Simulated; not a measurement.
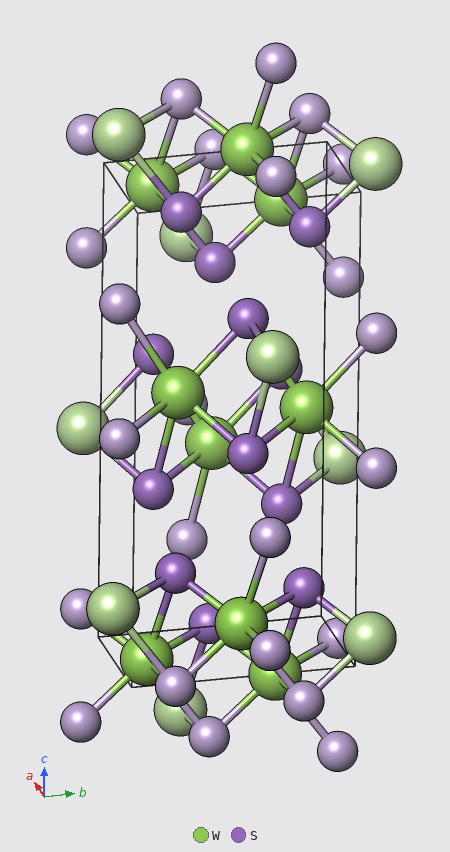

Drawn in the ball-and-stick manner and seen from a general direction. The conventional unit cell is drawn as a box. Bonded atoms from the next cells complete the picture, in fainter colours.

WS2, space group C2 (No. 5), a = 3.31 Å, b = 5.50 Å, c = 12.46 Å, α = 90.00°, β = 92.60°, γ = 90.00°.

The numbers come from an electronic-structure code, DFT PBE, scalar-relativistic, plane waves, PAW, using an energy cutoff of 420 eV, k-points about 0.18 Å⁻¹ apart, Gaussian smearing of 0.02 eV, no spin polarisation.

Is the electronic structure metallic or gapped?

A semiconductor at this level, with a gap of 0.58 eV on the k-mesh (the true edges may lie between mesh points, so the gap can be somewhat smaller).

What pressure does the calculation give for this cell?

The computed pressure is -1.4 GPa (stretched: it would shrink). The stress isn't hydrostatic: its largest component is 6.2 GPa in size.

The initial geometry was a structure as deposited in the Crystallography Open Database. The cell was then strained or its atoms displaced on purpose. A calculation with the program used it as input.

At this level of theory the cell isn't at rest (force components up to 5.2 eV/Å), so its distances can differ from those at equilibrium, the more so the softer the solid.

Cost: the PBE single point behind this (6 atoms in its input) needed 74 s (wall time) on one thread (processor not recorded). The program was a development build.
